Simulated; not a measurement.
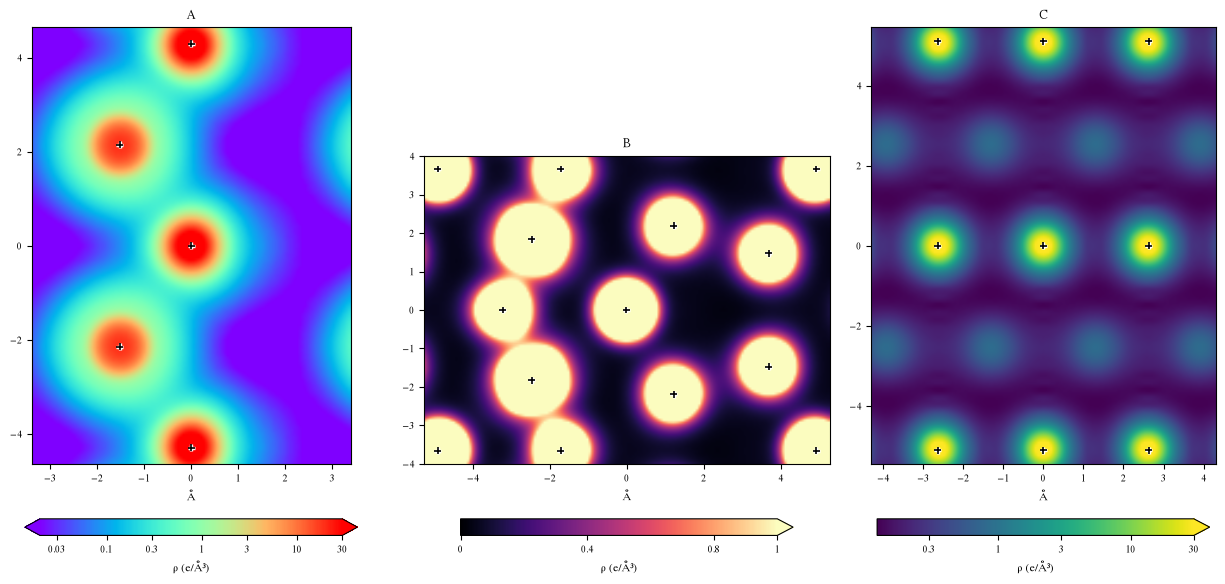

The valence pseudo-density of 3 systems, each on a plane through atoms (crosses mark nuclei in the plane).

Method: DFT PBE, scalar-relativistic, plane waves, PAW.

System 1: Zn, the (010) plane of the conventional cell. Space group P6₃/mmc.

System 2: CuI, the (101) plane of the conventional cell. Space group F-43m; computed without spin polarisation.

System 3: CaIrO3, the (100) plane of the conventional cell. Space group Cmcm; computed without spin polarisation.

Match each panel to its system.

Answer. Panel A is system 2, CuI: the plane holds Cu and I. Cu–I (2.63 Å): ρ is about 0.41 e/Å³ halfway, with its minimum of 0.36 e/Å³ about 1.2 Å from Cu. Panel B is system 3, CaIrO3: the plane holds Ca, Ir and O. Ir–O (1.98 Å): the density is about 0.92 e/Å³ at the midpoint. Panel C is system 1, Zn: the plane holds Zn. Zn–Zn (2.63 Å): the density is about 0.26 e/Å³ at the midpoint.

Wall time of the runs, where recorded: PBE single point (2 atoms), 4.9 s on 2 threads of Intel Xeon 6975P-C (Granite Rapids); PBE cell relaxation (10 atoms), 2.8 min on 4 threads of Arm Neoverse V1. Each time covers all that its run computed. The hosts were shared, and the program was a development build.
